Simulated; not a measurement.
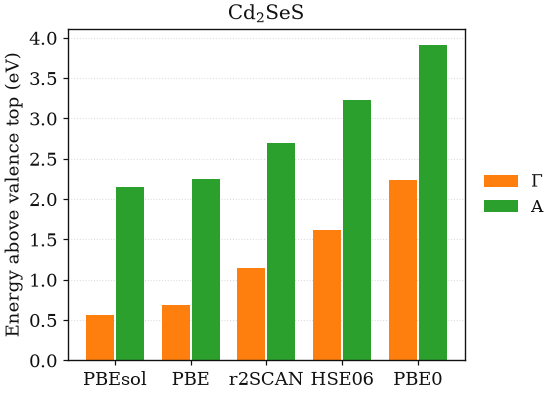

Lowest conduction level at each named k point, counted from the valence-band top at Γ, by several methods on one cell of Cd₂SeS, space group P3m1 (No. 156), 4 atoms in the cell; a = 4.298 Å, c = 7.008 Å (hexagonal axes). All runs are without spin-orbit coupling and carry no moments.

Question: How do the methods rank at Γ?

Answer: From low to high: PBEsol 0.56, PBE 0.68, r2SCAN 1.15, HSE06 1.62, PBE0 2.24 eV.

Question: Do the methods agree on which of these conduction levels is lowest?

Answer: Yes: all put it at Γ.

```csv
method,program,Γ (eV),A (eV)
PBEsol,LAPW,0.56,2.15
PBE,LAPW,0.68,2.25
r2SCAN,LAPW,1.15,2.69
HSE06,unnamed code,1.62,3.23
PBE0,unnamed code,2.24,3.91
```

Settings. PBEsol: all-electron LAPW, 7×7×4 k mesh, Fermi-Dirac smearing of 0.05 eV. PBE: all-electron LAPW, 7×7×4 k mesh, Fermi-Dirac smearing of 0.05 eV. r2SCAN: all-electron LAPW, 7×7×4 k mesh, Fermi-Dirac smearing of 0.05 eV. HSE06: built-in PAW, 6×6×4 k mesh, 420 eV cutoff, Fermi-Dirac smearing of 0.05 eV. PBE0: built-in PAW, 6×6×4 k mesh, 420 eV cutoff, Fermi-Dirac smearing of 0.05 eV.

These are five of the 6 methods that were run on this cell. The runs come from different bases and meshes, which adds differences of its own. Spin-orbit coupling is left out, which matters for Se. The cell comes from a database of computed structures, and whether it is the stable form of this composition wasn't checked. LDA, GGA and most meta-GGA functionals understate gaps. HSE06 and PBE0: the PAW data sets were made with another functional.

Timing: 5 timed runs behind this (inputs of 4 atoms) needed 30 s to 2 min of wall time each (median 38 s), on 2 threads of various AMD EPYC, Arm Neoverse and Intel Xeon processors, plus one NVIDIA H100 GPU for 2 of the runs. Among them: PBEsol band structure, 30 s on 2 threads; HSE06 band structure, 2 min on one NVIDIA H100 GPU, with 2 threads. Each time covers all that its run computed. The hosts were shared, and the program was a development build.
